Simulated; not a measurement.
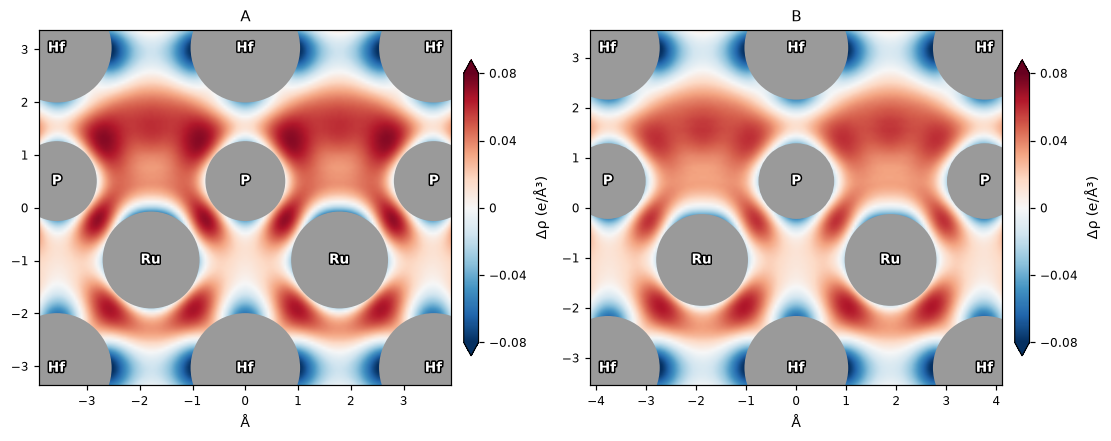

HfPRu: deformation density on the (11̄0) plane of the conventional cell at two volumes, with the same fractional coordinates and one colour scale. Grey discs cover the cores.

Space group P-62m. The cell comes from a database of computed structures, not from a measurement.

The calculation used an electronic-structure code, DFT PBE, scalar-relativistic, plane waves, PAW.

Which panel is the larger cell, by how much, and what changes?

B is the larger cell: A has 85 % of the volume of B.
From B to A, P–Ru goes from 2.46 to 2.33 Å, and Δρ at its midpoint from +0.05 to +0.06 e/Å³.
From B to A, Hf–P goes from 2.66 to 2.52 Å, and Δρ at its midpoint from −0.001 to −0.004 e/Å³.
The pressure is 4 GPa in B and 59 GPa in A.
Bader charges in B: Hf +1.61, P −1.30 to −0.72 and Ru −0.50 e; in A: Hf +1.52, P −1.20 to −0.61 and Ru −0.51 e.
The rearranged charge is 0.24 e an atom in B and 0.22 e in A.

Run times: 120 s (base cell) and 2.3 min (scaled cell), on 2 threads of Arm Neoverse N1, with other jobs on the host.
